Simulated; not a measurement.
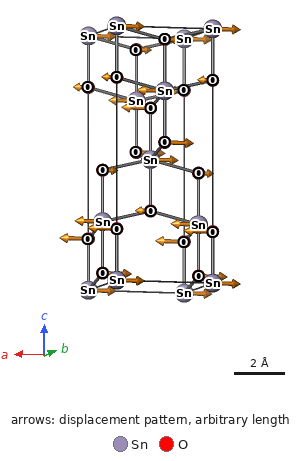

The lowest optical mode of crystalline SnO2, space group I4₁/amd (No. 141), at the zone centre. The orange arrows are the displacements of the atoms (eigenvector over the root of the mass), of arbitrary overall length and sign. The picture is a ball-and-stick view of the conventional cell (2 times the calculation's cell), seen from a free direction. Lengths and directions refer to the drawn axes.

Computed with DFT PBE, scalar-relativistic, plane waves, PAW. (plane-wave cutoff 420 eV; k-point mesh 10 × 10 × 10; occupations gaussian; smearing width 0.05 eV; no spin polarisation)

Frequencies are those without the non-analytic (LO–TO) term.

Is the structure stable against all modes at this point?

Yes: this softest mode has a real frequency, and so have all others here. That speaks for this wave vector alone: the rest of the zone isn't judged here. This is the E_g mode (doubly degenerate; one member of the set is drawn) at 4.22 THz, the lowest optical level, Raman-active by symmetry. All motion is along a; atoms of one kind move against one another, with no net shift of any sublattice; it mainly bends the O–Sn bonds; the kinetic energy is shared as Sn 82 %, O 18 %.

Cost: the PBE phonon run behind this needed 1.8 min of wall time on 2 threads of Intel Xeon 6975P-C (Granite Rapids), with a peak memory of 0.99 GiB. Command: `dft run input.yaml --threads 2 --pin off --max-ram 5120MiB --backend cpu --events-out ev --progress --plain --runs-dir out`. The host was shared, so the time is rough. The program was a development build.
